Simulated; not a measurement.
As: geometry relaxation (part 2 of 2)

Continued. System: As (R-3m, 2 atoms in the cell). Method: DFT PBE+D3(BJ), scalar-relativistic, plane waves, PAW, no spin polarisation; cutoff 420 eV, 12×12×12 k-mesh, Gaussian smearing of 0.1 eV. The structure derives from an entry of the Crystallography Open Database. It belongs to a series of runs on one base structure; here: volume × 1.06, shape and atoms relaxed.

Geometry of the input (Å; fractional positions):
```
1.9184  1.1076  3.4710
-1.9184  1.1076  3.4710
0.0000  -2.2152  3.4710
As 0.7710  0.7710  0.7710
As 0.2290  0.2290  0.2290
```

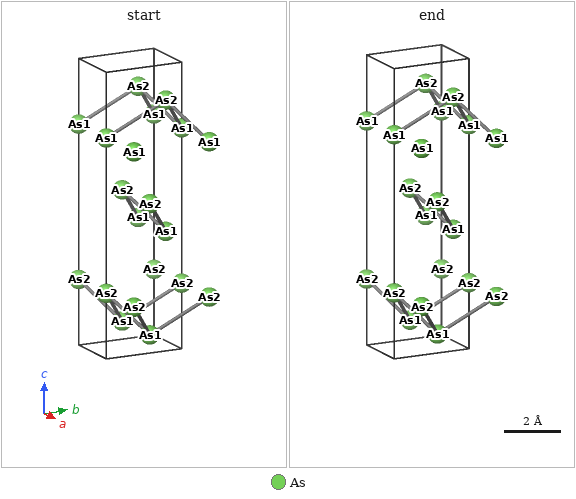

Before (left) and after (right) the relaxation, at one scale (ball-and-stick view of the cell 3 times as large as that of the calculation, set on its symmetry axes, repeated 2 × 1 × 1, seen slightly off an axis). The largest moves relative to the cell, 0.015 Å, are those of As1 and As2. The drawn cell changes at constant volume: a = b 3.837 → 3.813 Å (−0.6 %), c 10.413 → 10.545 Å (+1.3 %). Among the contacts that change: As1–As2 2.567 → 2.549 Å. The space group stays R-3m (No. 166). Over 2 geometry steps the energy falls by 1.9 meV per atom. Largest force component: 0.16 eV/Å at the start, 0.0043 eV/Å at the end. The pressure goes from −3.32 to −2.42 GPa. A last SCF at the same geometry on a re-selected plane-wave basis shifts the energy by next to nothing (0.0 meV per atom). (Atoms are counted from 1 in the order of the input.)

```
basis re-selected at this cell: Δ(F+E_penalty+E_count) = -4.368e-6 eV, ΔP = +0.000 GPa vs the last step (what re-selecting the basis moved, of the pressure what is left beyond the Pulay correction that the steps carried, after the strain that the cell walked since its last selection, with what the two solves' SCF thresholds leave and, on support functions, any second-order correction that the steps lacked; it is no measure of the basis error at this ecutwfc). This SCF's stress stands 9.13e-2 GPa from its target on what of the cell is left free (relax.cell.stress_tol is 1.00e-1 GPa) and its largest allowed force component is 4.27e-3 eV/Å (relax.f_tol is 1.00e-2 eV/Å): within both
SCF converged after 6 iterations
Free energy (F): -9713.088597 eV
Harris-Foulkes:  -9713.088597 eV  (|F-HF|=0.00e0)
Internal energy: -9713.087684 eV  (E = F + TS)
E sigma→0 (E₀):  -9713.088140 eV
Entropy (-TS):   -0.000913 eV (-0.457 meV/atom)
Fermi energy:    10.279291 eV
--- Per-component energies (eV) ---
  E_band       = -478.225860
  E_kinetic    = 204.291188
  E_local      = -3377.459824  (includes V_loc(G=0)·N_el)
  E_nonlocal   = -1341.489459
  E_hartree    = 1864.214255
  E_xc         = -158.210775
  E_vxc        = -158.085915  (∫ρ·V_xc dr)
  E_paw        = -3669.089270  (= ΣΔE_a)
  E_vpaw       = 466.089563  (= ΣTr[D̂ρ^β])
  E_aug_tail   = 0.000017  (compensation charges beyond the density's cutoff)
  E_ewald      = -3234.527145
  E_disp       = -0.816671  (pairwise vdW)
  E_smearing   = -0.000913  (= −TS)
  E_closure    = 0.000000  (closes the sum)
  Σ components = -9713.088597   (vs F -9713.088597, Δ=0.00e0)
--- Forces (eV/Å), atoms counted from 1 ---
  atom   1  As    -0.00000000     0.00000000    -0.00427315
  atom   2  As     0.00000000    -0.00000000     0.00427315
  max |Σ_I F_I| component: 1.45e-19 eV/Å
--- Stress (GPa, compression-positive) ---
       -2.467947       0.000000      -0.000000
        0.000000      -2.467947      -0.000000
       -0.000000      -0.000000      -2.330952
  P = ⅓ Tr σ = -2.4223 GPa (-24.223 kbar)
--- Band table (eV; the first three rows and the last of 189) ---
  k-point 0: bands = ["-25.9539", "-25.9539", "-25.9147", "-25.9147", "-25.8841", "-25.8538", "-25.8538", "-25.8407", "-25.8122", "-25.8122", "-4.4485", "4.3574", "7.9268", "8.3487", "8.3487", "12.0801", "13.2083", "13.2083", "17.1170"]
  k-point 1: bands = ["-25.9532", "-25.9521", "-25.9141", "-25.9134", "-25.8837", "-25.8547", "-25.8540", "-25.8419", "-25.8137", "-25.8131", "-4.3584", "4.0493", "7.9628", "8.2880", "8.3181", "12.2244", "13.0031", "13.1175", "16.5338"]
  k-point 2: bands = ["-25.9512", "-25.9468", "-25.9121", "-25.9096", "-25.8825", "-25.8572", "-25.8544", "-25.8454", "-25.8179", "-25.8158", "-4.0897", "3.2509", "7.8471", "8.1353", "8.5076", "12.1159", "12.6780", "12.8165", "16.0585"]
  k-point 188: bands = ["-25.9419", "-25.9419", "-25.9102", "-25.9102", "-25.8795", "-25.8560", "-25.8560", "-25.8445", "-25.8261", "-25.8261", "-3.1237", "0.3575", "8.6346", "8.6346", "9.6268", "10.9992", "10.9992", "11.9479", "18.4107"]
--- Relaxed structure (3 steps of the walk, 3 accepted, 1 SCFs on fresh bases) ---
  F+E_penalty+E_count = -9713.08859701 eV   max|allowed force component| = 4.273e-3 eV/Å   (the final SCF, on the basis selected at the relaxed cell)
  cell:  # Å, volume = 44.2505 Å³
    - [1.9063530453791095, 1.1006334439200918, 3.5149613723350903]
    - [-1.9063530453791095, 1.1006334439200918, 3.5149613723350903]
    - [6.146660635084753e-33, -2.2012668878401835, 3.5149613723350903]
  atoms:
    - { symbol: As, position: [0.7724167651102603, 0.7724167651102603, 0.7724167651102603] }
    - { symbol: As, position: [0.2275832348897397, 0.2275832348897397, 0.2275832348897397] }
```

Trajectory as extended XYZ (Å, eV, eV/Å), 4 frames, from step=1 to step=4
```
2
Lattice="1.9184 1.1076 3.4710 -1.9184 1.1076 3.4710 0.0000 -2.2152 3.4710" Properties=species:S:1:pos:R:3:forces:R:3 step=1 energy=-9713.08484 pressure_GPa=-3.32
As    0.0000    0.0000    8.0286    0.0000   0.0000   0.1633
As    0.0000    0.0000    2.3843    0.0000   0.0000  -0.1633
2
Lattice="1.9117 1.1037 3.4953 -1.9117 1.1037 3.4953 0.0000 -2.2074 3.4953" Properties=species:S:1:pos:R:3:forces:R:3 step=2 energy=-9713.08773 pressure_GPa=-2.43
As    0.0000    0.0000    8.1025    0.0000   0.0000  -0.0761
As    0.0000    0.0000    2.3835    0.0000   0.0000   0.0761
2
Lattice="1.9064 1.1006 3.5150 -1.9064 1.1006 3.5150 0.0000 -2.2013 3.5150" Properties=species:S:1:pos:R:3:forces:R:3 step=3 energy=-9713.08859 pressure_GPa=-2.42
As    0.0000    0.0000    8.1450    0.0000   0.0000  -0.0043
As    0.0000    0.0000    2.3998    0.0000   0.0000   0.0043
2
Lattice="1.9064 1.1006 3.5150 -1.9064 1.1006 3.5150 0.0000 -2.2013 3.5150" Properties=species:S:1:pos:R:3:forces:R:3 step=4 energy=-9713.08860 pressure_GPa=-2.42
As    0.0000    0.0000    8.1450    0.0000   0.0000  -0.0043
As    0.0000    0.0000    2.3998    0.0000   0.0000   0.0043
```

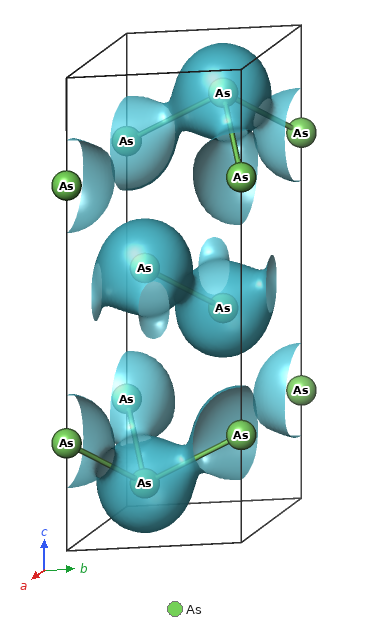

Isosurface of the valence pseudo-density at 0.4 e/Å³ (cyan), seen slightly off an axis. Sticks mark near contacts. The outline is the cell set on symmetry axes. At this value the density is joined into sheets; it holds about 85 % of the electrons treated as valence. On the grid the lowest density along these lines, outside the cores, is 0.48 e/Å³ (As–As, 2.55 Å). The plotted fields are those of the smooth pseudo-waves, so they aren't physical inside the PAW spheres.

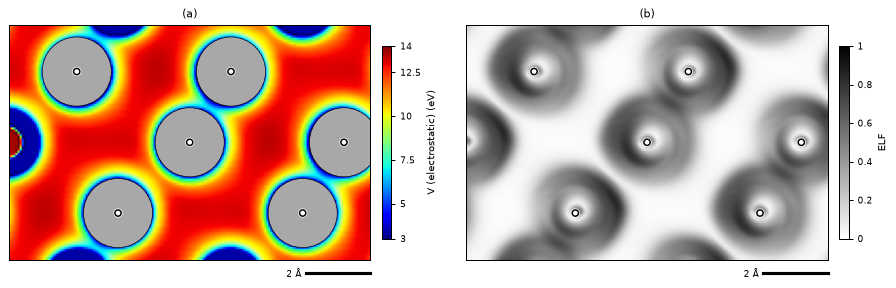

(a) electrostatic potential energy of an electron; (b) electron localisation function on the (110) plane of the conventional cell. Circles mark the nuclei in the plane (As). Grey discs, where drawn, cover atomic cores. Atoms in the plane: As. As–As (2.55 Å): the ELF peaks at about 0.75 between the atoms (localised, shared-pair bonding). Outside the cores the potential energy rises away from the atoms and is highest about 2.4 Å from the nearest atoms; outside the discs it spans about 11 eV, and its zero is arbitrary.

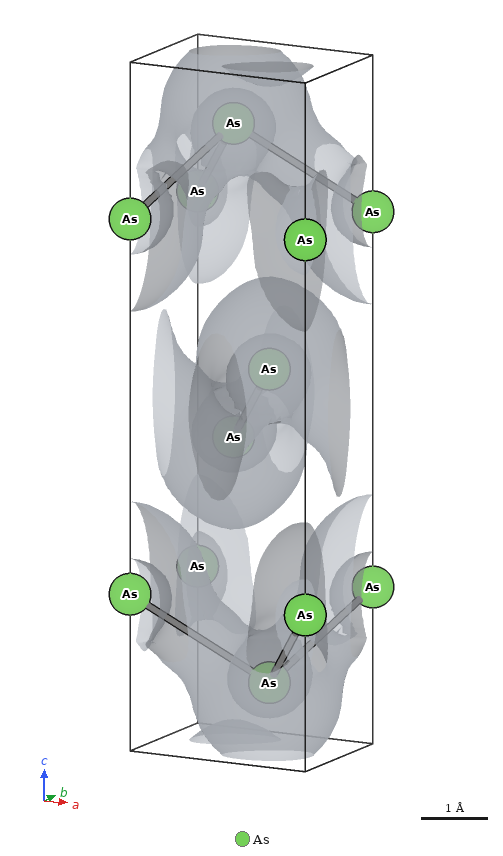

Isosurface of the ELF at 0.55 (grey), seen slightly off an axis. Core shells and regions of very low density are left out. Sticks mark near contacts. The outline is the cell set on symmetry axes. Profiles from the grid: As–As (2.55 Å): the ELF peaks at about 0.75 between the atoms, which marks a covalent bond.

Results in brief

```json
{"quantity": "outcome", "value": "converged"}
{"quantity": "space group (tolerance 0.01 Å)", "value": "R-3m (166)"}
{"quantity": "electrons treated", "value": "30"}
{"quantity": "free energy", "value": "−9713.0886 eV"}
{"quantity": "Fermi energy", "value": "10.279 eV"}
{"quantity": "gap on the k-point mesh", "value": "none (metallic)"}
{"quantity": "pressure", "value": "−2.42 GPa"}
{"quantity": "final volume", "value": "44.25 Å³"}
{"quantity": "largest force (length of the vector) at the end", "value": "0.004 eV/Å"}
{"quantity": "final cell", "value": "a = 4.147 Å, b = 4.147 Å, c = 4.147 Å, α = 54.73°, β = 54.73°, γ = 54.73°"}
{"quantity": "hardware", "value": "1 thread of Arm Neoverse V2, 24 GiB of memory available, shared host"}
{"quantity": "wall time", "value": "30 s"}
{"quantity": "peak memory", "value": "0.42 GiB"}
```
